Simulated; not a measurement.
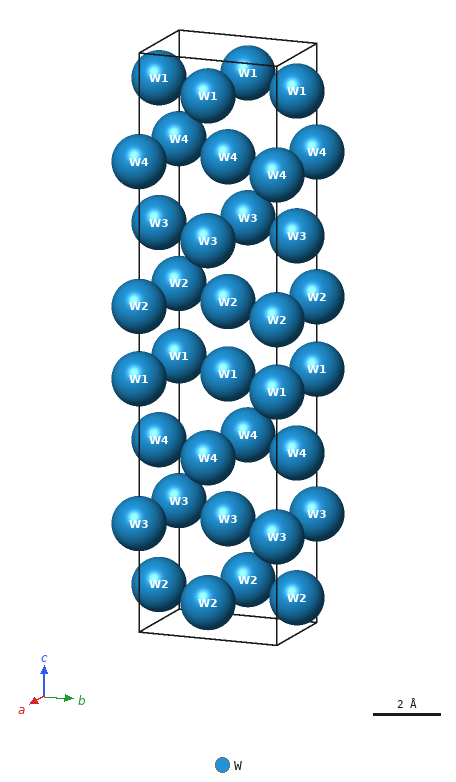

Figure 1. The input geometry of run 1 (spheres-only view of the cell 4 times as large as that of the calculation, set on its symmetry axes, seen slightly off an axis; atoms are numbered from 1 in the order of the input).

**What a change does: single-point calculation on W**

System: W (4 atoms in the cell).
Method of run 1: DFT PBE, scalar-relativistic, plane waves, PAW, no spin polarisation.

The structure derives from an entry of the Crystallography Open Database. Text and figures count atoms from 1; the logs count them from 0 in places.

Input file, run 1:
```yaml
crystal:
  lattice:
    - [-1.5917793224, 1.5917793224, -1.5917793224]
    - [-1.5917793224, -1.5917793224, 1.5917793224]
    - [0.0, 7.9588966121, 4.7753379673]
  atoms:
    - { symbol: W, position: [-0.4375, 0.4375, 0.875] }
    - { symbol: W, position: [0.4375, 0.5625, 0.125] }
    - { symbol: W, position: [-0.1875, 0.1875, 0.375] }
    - { symbol: W, position: [0.1875, 0.8125, 0.625] }
basis:
  ecutwfc: 420
kpoints:
  mp_grid: { grid: [22, 22, 7] }
hamiltonian:
  xc: pbe
scf:
  occupations: { method: gaussian, width: 0.15 }
output:
  forces: true
  stress: true
  eigenvalues: true
  write_density: true
  write_potential: true
  elf: true
  volumetric_format: npy
```

Command:
```bash
dft run input.yaml --threads 2 --pin off --max-ram 5120MiB --backend cpu --events-out ev --progress --plain --runs-dir out
```

Hardware: 2 threads of AMD EPYC (Zen 2), 12 GiB of memory available, shared host.

Output, shortened to warnings, some set-up lines, iterations and results (run 1):
```
Warning: crystal.symmetry: narrowed to the stabiliser of the k-point mesh — unitary ops 8 → 4; excluded 4 operations that carry a point of the 22×22×7 mesh (shift [0, 0, 0]) off the mesh (the run samples exactly the mesh kpoints.mp_grid names, as under crystal.symmetry.detect: false, and its converged state has the mesh's symmetry, not the crystal's; ε∞, the Born charges and the force constants …
Basis set: ecut = 420 eV, 1289 PW (Γ), exchange–correlation on 40×40×128 points (8 copies of the dense FFT grid, shifted against one another)
Symmetry: 4 space group operations
k-points: 892 of 3388
Initial density: superposition of atomic densities (neutral atoms: chi_scale 0, normalization atom), corrected by the library's trained network
[...]
SCF iter   1: F=—  HF=-41537.035628 eV  |F-HF|=—  |Δ(HF+E_count)|=         —  Δρ=1.44e-2  dr2=1.22e0  ethr=1.77e-3  ⟨swp⟩=4.8  Hψ=118054  notcnv=0
SCF iter   2: F=—  HF=-41536.974709 eV  |F-HF|=—  |Δ(HF+E_count)|=   6.09e-2  Δρ=4.00e-3  dr2=7.68e-2  ethr=1.77e-3  ⟨swp⟩=1.0  Hψ=37469  notcnv=0  defer=13
SCF iter   3: F=—  HF=-41536.970349 eV  |F-HF|=—  |Δ(HF+E_count)|=   4.36e-3  Δρ=1.98e-3  dr2=1.04e-2  ethr=1.37e-4  ⟨swp⟩=1.0  Hψ=29490  notcnv=0  defer=13
SCF iter   4: F=—  HF=-41536.969012 eV  |F-HF|=—  |Δ(HF+E_count)|=   1.34e-3  Δρ=3.57e-4  dr2=4.20e-4  ethr=1.86e-5  ⟨swp⟩=2.5  Hψ=39268  notcnv=0  defer=13
SCF iter   5: F=—  HF=-41536.968955 eV  |F-HF|=—  |Δ(HF+E_count)|=   5.71e-5  Δρ=7.64e-5  dr2=7.56e-6  ethr=7.49e-7  ⟨swp⟩=2.1  Hψ=37846  notcnv=0  defer=13
SCF iter   6: F=—  HF=-41536.968931 eV  |F-HF|=—  |Δ(HF+E_count)|=   2.31e-5  Δρ=1.82e-5  dr2=2.76e-7  ethr=1.35e-8  ⟨swp⟩=1.9  Hψ=35419  notcnv=0  defer=20
SCF iter   7: F=-41536.968931 eV  HF=-41536.968931 eV  |F-HF|=1.99e-9  |Δ(HF+E_count)|=   2.54e-8  Δρ=3.02e-6  dr2=6.22e-9  ethr=1.79e-10  ⟨swp⟩=12.3  Hψ=201790  notcnv=0
SCF 1 converged in 7 iterations: F = -41536.968931 eV  dr2 = 6.22e-9
SCF converged after 7 iterations
Free energy (F): -41536.968931 eV
Harris-Foulkes:  -41536.968931 eV  (|F-HF|=1.99e-9)
Internal energy: -41536.939954 eV  (E = F + TS)
E sigma→0 (E₀):  -41536.954443 eV
Entropy (-TS):   -0.028978 eV (-7.244 meV/atom)
Fermi energy:    22.101503 eV
--- Per-component energies (eV) ---
  E_band       = -348.230978
  E_kinetic    = 1805.316327
  E_local      = -2520.382544  (includes V_loc(G=0)·N_el)
  E_nonlocal   = 5.906183
  E_hartree    = 909.151184
  E_xc         = -1068.257789
  E_vxc        = -955.909511  (∫ρ·V_xc dr)
  E_paw        = -34251.384801  (= ΣΔE_a)
  E_vpaw       = -501.463892  (= ΣTr[D̂ρ^β])
  E_aug_tail   = -0.000251  (compensation charges beyond the density's cutoff)
  E_ewald      = -6417.288262
  E_smearing   = -0.028978  (= −TS)
  E_closure    = -0.000000  (closes the sum)
  Σ components = -41536.968931   (vs F -41536.968931, Δ=0.00e0)
--- Forces (eV/Å), atoms counted from 1 ---
  atom   1  W      0.00000000    -3.75668976    -3.75634497
  atom   2  W      0.00000000     3.75668976     3.75634497
  atom   3  W      0.00000000     0.16692036     0.16715339
  atom   4  W      0.00000000    -0.16692036    -0.16715339
  max |Σ_I F_I| component: 2.78e-17 eV/Å
--- Stress (GPa, compression-positive) ---
        0.241059       0.000000       0.000000
        0.000000      16.553690      12.380843
        0.000000      12.380843      16.579540
  P = ⅓ Tr σ = 11.1248 GPa (111.248 kbar)
```

For run 2 the input was changed thus:
```diff
+  max_iter: 80
-  write_density: true
-  write_potential: true
-  elf: true
-  volumetric_format: npy
+magnetization:
+  spin_polarized: true
+  initial_magnetization: 1
```

How does run 2 compare with run 1?

The energy is the same within 0.01 meV per atom. With spin allowed, the absolute moment of the cell comes to 0.00 μB. The SCF takes 11 iterations against 7. On the same kind of shared host run 2 took about 2.4 times as long. The two runs start from different initial densities, which also moves the count.

Output, shortened to warnings, some set-up lines, iterations and results (run 2):
```
Warning: crystal.symmetry: narrowed to the stabiliser of the k-point mesh — unitary ops 8 → 4; excluded 4 operations that carry a point of the 22×22×7 mesh (shift [0, 0, 0]) off the mesh (the run samples exactly the mesh kpoints.mp_grid names, as under crystal.symmetry.detect: false, and its converged state has the mesh's symmetry, not the crystal's; ε∞, the Born charges and the force constants …
WARN: the starting moments were not kept: the SCF closed with an absolute magnetisation of 5.0e-7 μB, where they sum to 1 μB in size (4 sites). That is at most 0.1 of that sum. Measured as dr2_m measures the in/out step, that magnetisation stands 2.2e-14 eV from none, at or under the dr2_threshold of 1.0e-7 eV: it is no larger than a step whose dr2_m would equal this threshold. The system may …
Basis set: ecut = 420 eV, 1289 PW (Γ), exchange–correlation on 40×40×128 points (8 copies of the dense FFT grid, shifted against one another)
Symmetry: 4 space group operations
k-points: 892 of 3388
Initial density: superposition of atomic densities (chi_scale 0.1, normalization cell)
[...]
SCF iter   1: F=—  HF=-41537.010113 eV  |F-HF|=—  |Δ(HF+E_count)|=         —  Δρ=3.07e-2 (↑3.07e-2 ↓2.80e-2)  dr2=1.72e0  dr2_m=5.79e-3  M=1.000 μB ∫|m|=1.000 μB  β_m=0.30  …
SCF iter   2: F=—  HF=-41537.003849 eV  |F-HF|=—  |Δ(HF+E_count)|=         —  Δρ=2.68e-2 (↑2.68e-2 ↓2.09e-2)  dr2=9.85e-1  dr2_m=4.35e-2  M=0.093 μB ∫|m|=0.095 μB  β_m=0.30  …
SCF iter   3: F=—  HF=-41536.938570 eV  |F-HF|=—  |Δ(HF+E_count)|=   6.53e-2  Δρ=2.00e-2 (↑2.00e-2 ↓1.60e-2)  dr2=5.60e-1  dr2_m=2.27e-2  M=0.071 μB ∫|m|=0.073 μB  β_m=0.65  …
SCF iter   4: F=—  HF=-41536.965608 eV  |F-HF|=—  |Δ(HF+E_count)|=   2.70e-2  Δρ=1.69e-3 (↑1.69e-3 ↓1.66e-3)  dr2=9.61e-3  dr2_m=2.60e-5  M=0.002 μB ∫|m|=0.005 μB  β_m=0.82  …
SCF iter   5: F=—  HF=-41536.968561 eV  |F-HF|=—  |Δ(HF+E_count)|=   2.95e-3  Δρ=5.66e-4 (↑5.66e-4 ↓5.42e-4)  dr2=4.30e-3  dr2_m=9.93e-7  M=0.001 μB ∫|m|=0.001 μB  β_m=0.91  …
SCF iter   6: F=—  HF=-41536.969190 eV  |F-HF|=—  |Δ(HF+E_count)|=   6.29e-4  Δρ=3.65e-4 (↑3.65e-4 ↓3.43e-4)  dr2=3.13e-3  dr2_m=4.55e-7  M=0.000 μB ∫|m|=0.001 μB  β_m=0.96  …
SCF iter   7: F=—  HF=-41536.968988 eV  |F-HF|=—  |Δ(HF+E_count)|=   2.02e-4  Δρ=6.46e-5 (↑6.41e-5 ↓6.46e-5)  dr2=1.13e-5  dr2_m=2.28e-8  M=0.000 μB ∫|m|=0.000 μB  β_m=0.95  …
SCF iter   8: F=—  HF=-41536.968932 eV  |F-HF|=—  |Δ(HF+E_count)|=   5.63e-5  Δρ=2.35e-5 (↑2.35e-5 ↓2.22e-5)  dr2=9.34e-6  dr2_m=4.22e-9  M=0.000 μB ∫|m|=0.000 μB  β_m=0.97  …
SCF iter   9: F=—  HF=-41536.968932 eV  |F-HF|=—  |Δ(HF+E_count)|=   2.54e-7  Δρ=8.65e-6 (↑8.65e-6 ↓8.34e-6)  dr2=1.77e-6  dr2_m=2.35e-10  M=0.000 μB ∫|m|=0.000 μB  β_m=0.99  …
SCF iter  10: F=—  HF=-41536.968931 eV  |F-HF|=—  |Δ(HF+E_count)|=   1.02e-7  Δρ=1.66e-6 (↑1.66e-6 ↓1.66e-6)  dr2=6.75e-8  dr2_m=1.65e-12  M=0.000 μB ∫|m|=0.000 μB  β_m=0.99  …
SCF iter  11: F=-41536.968931 eV  HF=-41536.968931 eV  |F-HF|=2.91e-11  |Δ(HF+E_count)|=   1.78e-9  Δρ=1.93e-7 (↑1.90e-7 ↓1.93e-7)  dr2=7.00e-11  dr2_m=1.08e-13  M=-0.000 μB …
SCF 1 converged in 11 iterations: F = -41536.968931 eV  dr2 = 7.00e-11
WARN: the starting moments were not kept: the SCF closed with an absolute magnetisation of 5.0e-7 μB, where they sum to 1 μB in size (4 sites). That is at most 0.1 of that sum. Measured as dr2_m measures the in/out step, that magnetisation stands 2.2e-14 eV from none, at or under the dr2_threshold …
SCF converged after 11 iterations
Magnetization: -0.0000 μB (28.0000 up, 28.0000 down)
Absolute magnetization: 0.0000 μB (∫|ρ↑−ρ↓|, with the PAW one-centre terms)
Spin contamination: 0.0000 ħ² per cell (⟨S²⟩ above its minimum at these occupations)
Per-site moments (μB) at R_I (Å): [(-1.1304120276585582e-7, 0.9285853112573772), (-1.1304120275806027e-7, 0.9285853112573772), (2.651711833667775e-8, 1.1372800975941737), (2.6517118311124866e-8, 1.1372800975941737)]
Free energy (F): -41536.968931 eV
Harris-Foulkes:  -41536.968931 eV  (|F-HF|=2.91e-11)
Internal energy: -41536.939954 eV  (E = F + TS)
E sigma→0 (E₀):  -41536.954443 eV
Entropy (-TS):   -0.028978 eV (-7.244 meV/atom)
Fermi energy:    22.101500 eV
--- Per-component energies (eV) ---
  E_band       = -348.231165
  E_kinetic    = 1805.316363
  E_local      = -2520.382666  (includes V_loc(G=0)·N_el)
  E_nonlocal   = 5.906197
  E_hartree    = 909.151264
  E_xc         = -1068.257794
  E_vxc        = -955.909519  (∫ρ·V_xc dr)
[...]
```

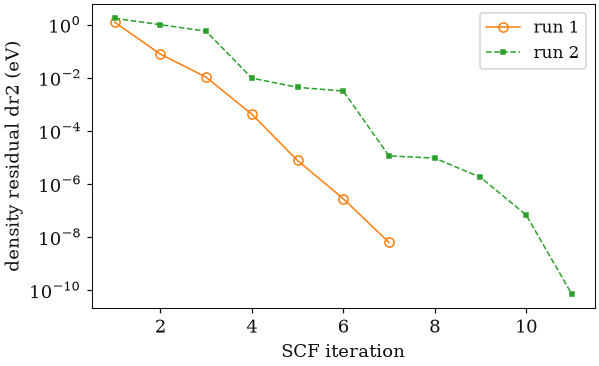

Figure 2. Convergence of the two runs: density residual dr2 against the SCF iteration. Run 1 takes 7 iterations in all, and run 2 takes 11.

The two runs side by side:

```csv
quantity,run 1,run 2
outcome,converged,converged
free energy per atom (eV),−10384.2422,−10384.2422
"energy per atom, smearing taken to zero (eV)",−10384.2386,−10384.2386
gap on the mesh (eV),0.00,0.00
pressure (GPa),11.12,11.12
largest force (eV/Å),5.313,5.313
SCF iterations,7,11
irreducible k-points,892,892
plane waves at Γ,1289,1289
net moment of the cell (μB),–,0.00
absolute moment of the cell (μB),–,0.00
wall time (shared host),42 s,1.7 min
```

For run 1: Warnings: the k-point mesh lowers the symmetry that the run can use. Spin–orbit coupling is left out, which matters for W. For run 2: The input was spoiled on purpose: a spin that needn't suit the system (`magnetization`). It hardly changed the energy here: the run converged to that of the sound run within 1 meV per atom. Warnings: starting moments were lost or changed; the k-point mesh lowers the symmetry that the run can use.
